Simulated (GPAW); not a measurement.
# MoS2 (R3m) in GPAW: further runs

One crystal, MoS2, is run at these levels: LDA, PBE, LDA+U; tasks: band structure, dielectric tensor, G0W0 quasiparticle levels.

Everything below comes from runs of GPAW 26.7.0. Logs are shortened: lines on timing, memory, paths and dates and some standing lists are left out, and cuts for length are marked. The log counts tension as positive stress, the text compression.

**1. The crystal as given**

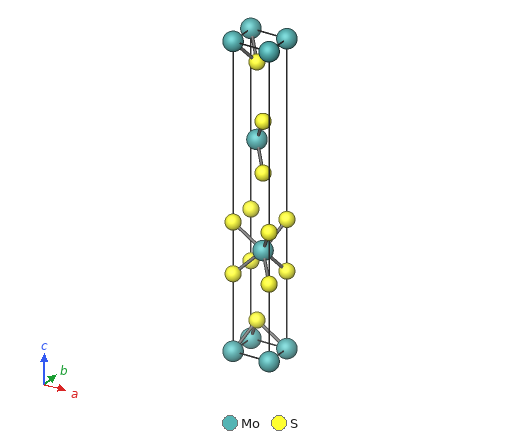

The structure, seen slightly off an axis (molybdenum teal, sulfur yellow).

Measurements of this composition are mostly on another form, of space group No. 194.

**2. Band structure, LDA**

File run.py:

```python
from ase import Atoms
from ase.dft.bandgap import bandgap
from ase.io import write
from ase.units import GPa
from gpaw import GPAW, PW

atoms = Atoms(['Mo', 'S', 'S'],
              cell=[[1.58, 0.9122134253, 6.15],
                    [-1.58, 0.9122134253, 6.15],
                    [0.0, -1.8244268506, 6.15]],
              scaled_positions=[[0.0, 0.0, 0.0],
                                [0.417, 0.417, 0.417],
                                [0.25, 0.25, 0.25]],
              pbc=True)

calc = GPAW(mode=PW(600),
            xc='LDA',
            kpts={'size': (7, 7, 7), 'gamma': True},
            occupations={'name': 'fermi-dirac', 'width': 0.05},
            nbands=25,
            convergence={'density': 1e-05, 'energy': 1e-05},
            maxiter=150,
            txt='gpaw.txt')
atoms.calc = calc
energy = atoms.get_potential_energy()
forces = atoms.get_forces()
stress = atoms.get_stress()
calc.write('gs.gpw')
write('result.traj', atoms)
print(f'Energy: {energy:.6f} eV')
print('Forces (eV/A):')
print(forces.round(4))
print('Stress (GPa):', (stress / GPa).round(3))
print('Fermi level:', round(calc.get_fermi_level(), 4), 'eV')
print(f'Gap: {bandgap(calc)[0]:.4f} eV, direct: {bandgap(calc, direct=True)[0]:.4f} eV')

path = atoms.cell.bandpath('GLB1,BZGX,QFP1Z,LP', npoints=80, eps=1e-4)
bs_calc = calc.fixed_density(kpts=path, symmetry='off', nbands=39,
                             convergence={'bands': 'CBM+6.0', 'eigenstates': 1e-6}, txt='bands.txt')
bs = bs_calc.band_structure()
bs.write('bs.json')
print(f'Gap on the path: {bandgap(bs_calc)[0]:.4f} eV')
```

Potentials or basis: the program's PAW data sets (release 1.2.1) made for this functional, pw.

Started as:

```bash
OMP_NUM_THREADS=1 python run.py
```

gpaw.txt:

```text
__  _  _
 | _ |_)|_||  |
 |__||  | ||/\| - 26.7.0

Input parameters:
  mode=PW(ecut=600.0),
  convergence={'density': 1e-05, 'energy': 1e-05},
  kpts=MonkhorstPack(size=(7, 7, 7), gamma=True),
  maxiter=150,
  nbands=25,
  occupations=Occupations(name='fermi-dirac', width=0.05),
  xc=XC(name='LDA')

Diagonalizing LCAO Hamiltonian
Converting LCAO to pw mode

       S

       S

       Mo

Atoms  # Å, Bohr magnetons
|   | symbol |        x |         y |        z |    initial magnetic moments |
|---|--------|----------|-----------|----------|-----------------------------|
| 0 |     Mo | 0.000000 |  0.000000 | 0.000000 | ( 0.0000,  0.0000,  0.0000) |
| 1 |      S | 0.000000 | -0.000000 | 7.693650 | ( 0.0000,  0.0000,  0.0000) |
| 2 |      S | 0.000000 |  0.000000 | 4.612500 | ( 0.0000,  0.0000,  0.0000) |

Unit cell  # Å
| periodic |         x |         y |        z |  lengths |    angles |
|----------|-----------|-----------|----------|----------|-----------|
|      yes |  1.580000 |  0.912213 | 6.150000 | 6.414907 | 28.517500 |
|      yes | -1.580000 |  0.912213 | 6.150000 | 6.414907 | 28.517500 |
|      yes |  0.000000 | -1.824427 | 6.150000 | 6.414907 | 28.517500 |

Number of symmetries: 6
Symmetry operations  # r_c * U_cc + t_c -> r_c
|   | kind |            matrix            |
|---|------|------------------------------|
| 0 |  E   |  1, 0, 0,  0, 1, 0,  0, 0, 1 |
| 1 |  σ   |  1, 0, 0,  0, 0, 1,  0, 1, 0 |
| 2 |  σ   |  0, 1, 0,  1, 0, 0,  0, 0, 1 |
| 3 |  C3  |  0, 1, 0,  0, 0, 1,  1, 0, 0 |
| 4 |  C3  |  0, 0, 1,  1, 0, 0,  0, 1, 0 |
| 5 |  σ   |  0, 0, 1,  0, 1, 0,  1, 0, 0 |

BZ-sampling:
  Number of BZ points: 343
  Number of IBZ points: 44

  Monkhorst-Pack size: [7, 7, 7]
  Monkhorst-Pack shift: [0, 0, 0]

K-points  # in reciprocal-cell coordinates
|     |                                coordinates |     weight |
|-----|--------------------------------------------|------------|
|   0 | (  0.00000000,   0.00000000,   0.00000000) | 0.00291545 |
|   1 | (  0.14285714,   0.00000000,  -0.14285714) | 0.01749271 |
|   2 | (  0.14285714,   0.00000000,   0.00000000) | 0.01749271 |
|   3 | (  0.14285714,   0.14285714,  -0.14285714) | 0.01749271 |
|   4 | (  0.14285714,   0.14285714,   0.00000000) | 0.01749271 |
|   5 | (  0.14285714,   0.14285714,   0.14285714) | 0.00583090 |
|   6 | (  0.28571429,  -0.14285714,  -0.14285714) | 0.01749271 |
|   7 | (  0.28571429,   0.00000000,  -0.28571429) | 0.01749271 |
|   8 | (  0.28571429,   0.00000000,  -0.14285714) | 0.03498542 |
|   9 | (  0.28571429,   0.00000000,   0.00000000) | 0.01749271 |
| ... |                                            |            |
|  43 | (  0.42857143,   0.42857143,   0.42857143) | 0.00583090 |

Plane wave coefficients: 1788
Cutoff: 600.0 eV

Spin-components: 1 (collinear spins)
Bands:           25
Projectors:      16
Spin-degeneracy: 2
Datatype:        complex128

Parallelization:
  kpt:    1
  domain: 1
  band:   1

Density:
  Valence electrons: 26.0
  Components: 1
  Grid points: [40 40 40]
  Charge: 0.0  # |e|

Potential:
  Grid points: [40 40 40]

species:
  Mo:
    name:    Molybdenum
    Z:       42.0
    valence: 14
    core:    28
    charge:  0.0  # [|e|]
    compensation charges:
      type: gauss
      rc: 0.38  # [Å]
      lmax: 2
    cutoffs:
      filter: 2.16  # [Å]
      core: 1.42  # [Å]
    projectors
    | kind |    occ | energy [eV] | rcut [Å] |
    |------|--------|-------------|----------|
    |   4s |  2.000 |     -64.384 |    1.238 |
    |   5s |  1.000 |      -4.319 |    1.238 |
    |   4p |  6.000 |     -38.595 |    1.296 |
    |   5p |  0.000 |      -1.161 |    1.296 |
    |   4d |  5.000 |      -3.933 |    1.296 |
    |    d |        |      23.278 |    1.296 |

    Using partial waves for Mo as LCAO basis

  S:
    name:    Sulfur
    Z:       16.0
    valence: 6
    core:    10
    charge:  0.0  # [|e|]
    compensation charges:
      type: gauss
      rc: 0.24  # [Å]
      lmax: 2
    cutoffs:
      filter: 1.77  # [Å]
      core: 1.66  # [Å]
    projectors
    | kind |    occ | energy [eV] | rcut [Å] |
    |------|--------|-------------|----------|
    |   3s |  2.000 |     -17.278 |    0.974 |
    |   3p |  4.000 |      -7.106 |    0.979 |
    |    s |        |       9.933 |    0.974 |
    |    p |        |      20.105 |    0.979 |
    |    d |        |       0.000 |    0.900 |

    Using partial waves for S as LCAO basis

Reference energy: -131668.980924  # eV

eigensolver:
  PPCG
  Converge bands: occupied
  niter=2

density mixing:
  MSR1-Mixer
  Pratt-step length: 0.05
  Maximum mixing coefficient: 0.75
  Old densities: 10
  SVD Regularization: 0.005
  Good broyden scale: 1.0
  Trust region scale: 1.0
  Backstep threshold: 4.0
  History deletion threshold: 6.0
  Fourier metric: weight=20.0, sigma=0.015

occupation numbers:
  Fermi-Dirac:
    width: 0.0500  # eV

poisson solver:
  ecut: 4800.0  # eV

xc functional:
  name: None

convergence criteria:
- Maximum integral of absolute [dens]ity change: 1e-05 electrons / valence electron
- Maximum [total energy] change in last 3 cyles: 1e-05 eV / valence electron
- Maximum integral of absolute [eigenst]ate change: 4e-08 eV^2 / valence electron
maximum number of iterations: 150

SCF iterations
|iter     | |      energy | eigst |  dens |
|---------|-|-------------|-------|-------|
|iter:   1| |  -26.462204 | +0.37 |       |
|iter:   2| |  -25.956089 | -1.59 | -0.99 |
|iter:   3| |  -24.896577 | -1.29 | -1.06 |
|iter:   4| |  -24.856184 | -2.48 | -1.53 |
|iter:   5| |  -24.852135 | -3.26 | -1.87 |
|iter:   6| |  -24.849647 | -4.12 | -2.32 |
|iter:   7| |  -24.849607 | -4.98 | -2.94 |
|iter:   8| |  -24.849588c| -5.88 | -3.36 |
|iter:   9| |  -24.849582c| -6.51 | -3.64 |
|iter:  10| |  -24.849582c| -8.16c| -4.44 |
|iter:  11| |  -24.849582c| -8.62c| -5.16c|

Converged in 11 steps
Energy contributions relative to reference atoms: (reference = -131668.980924)

Energy contributions:
  Kinetic:           0.132387
  Coulomb:          -5.808408
  Zero:             -0.097486
  External:          0.000000
  Xc:              -19.076074
  Entropy:          -0.000002
  Spinorbit:         0.000000
  ----------------------------
  Free energy:     -24.849582
  Extrapolated:    -24.849582

dipole moment: (0.000000, 0.000000, -86.421111)  # |e|*Ang

Fermi level: 8.551
Eigenvalues  # (at kpt = [0.000, 0.000, 0.000])
| band index |      eig [eV] | occ [0-2] |
|------------|---------------|-----------|
|          0 |       -53.365 |     2.000 |
|        ... |               |           |
|          5 |        -5.237 |     2.000 |
|          6 |         1.088 |     2.000 |
|          7 |         4.642 |     2.000 |
|          8 |         4.642 |     2.000 |
|          9 |         5.780 |     2.000 |
|         10 |         5.780 |     2.000 |
[... 8 lines left out ...]
|         19 |        16.388 |     0.000 |
|         20 |        18.152 |     0.000 |
|        ... |               |           |
|         24 |        20.948 |     0.000 |

Gap: 0.994 eV
Transition (v -> c):
  (s=0, k=43, n=12, [0.43, 0.43, 0.43]) -> (s=0, k=1, n=13, [0.14, 0.00, -0.14])
Direct/indirect transitions are different
Direct gap: 2.108 eV
Transition at: (s=0, k=43, n=12, [0.43, 0.43, 0.43])

Forces  # eV/Ang
|        x |        y |        z |
|----------|----------|----------|
|  0.00000 |  0.00000 |  0.08261 |  # Mo   0
| -0.00000 | -0.00000 | -0.05447 |  # S    1
|  0.00000 |  0.00000 | -0.02813 |  # S    2

Stress tensor  # eV/Ang^3
|        x |         y |         z |
|----------|-----------|-----------|
| 0.023252 |  0.000000 |  0.000000 |
| 0.000000 |  0.023252 | -0.000000 |
| 0.000000 | -0.000000 |  0.008513 |

# Writing to gs.gpw (mode='')
```

Wall time 2.3 min (1 thread of Intel Xeon 6975P-C (Granite Rapids), shared host); peak memory 0.44 GiB.

What came out:

| Property | Result |
| --- | --- |
| Free energy | -24.8496 eV |
| Pressure | -2.9 GPa |
| Largest force | 0.083 eV/Å |
| Band gap on the k mesh | 0.99 eV, indirect (least direct gap 2.11 eV) |
| Band gap along the path | 0.84 eV, indirect (least direct gap 1.71 eV) |

Forces in eV/Å, atoms in the order of the input:
```
Mo   0.000  0.000  0.083
S    0.000  0.000 -0.054
S    0.000  0.000 -0.028
```

Levels at the corners of the path, in eV from the valence-band top:
```csv
point,band 10,band 11,band 12,band 13,band 14,band 15,band 16,band 17
Γ,-2.34,-2.34,-1.26,-1.21,1.99,1.99,2.43,2.43
L,-4.06,-2.34,-1.67,-1.52,1.52,1.94,3.38,3.45
B1,-4.39,-3.80,-2.80,-0.83,0.92,2.21,2.95,4.16
B,-4.39,-3.80,-2.80,-0.83,0.92,2.21,2.95,4.16
Z,-3.49,-2.31,-2.31,0.00,2.09,2.09,2.29,2.29
Γ,-2.34,-2.34,-1.26,-1.21,1.99,1.99,2.43,2.43
X,-4.39,-3.72,-2.85,-0.82,0.89,2.22,2.94,4.17
Q,-4.39,-3.72,-2.85,-0.82,0.89,2.22,2.94,4.17
F,-3.98,-2.92,-1.85,-1.34,1.47,2.07,2.91,3.88
P1,-4.00,-2.80,-1.81,-1.37,1.48,2.09,2.97,3.77
Z,-3.49,-2.31,-2.31,0.00,2.09,2.09,2.29,2.29
L,-4.06,-2.34,-1.67,-1.52,1.52,1.94,3.38,3.45
P,-4.00,-2.80,-1.81,-1.37,1.48,2.09,2.97,3.77
```

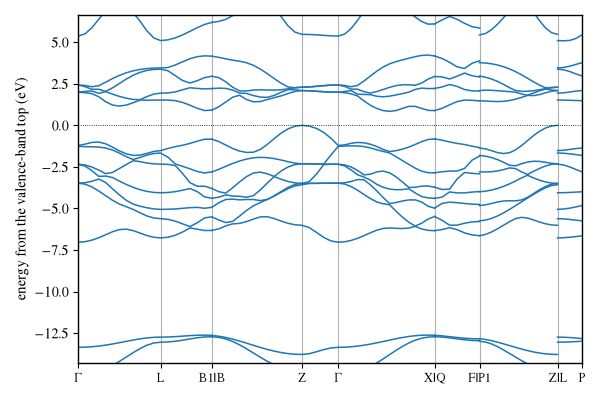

Bands along the path. Deeper bands lie below the picture.

Caveat: the mesh misses the band edges, which the band path finds closer together; the program warned that so skewed a cell can give wrong results.

[end of part 1 of 2]
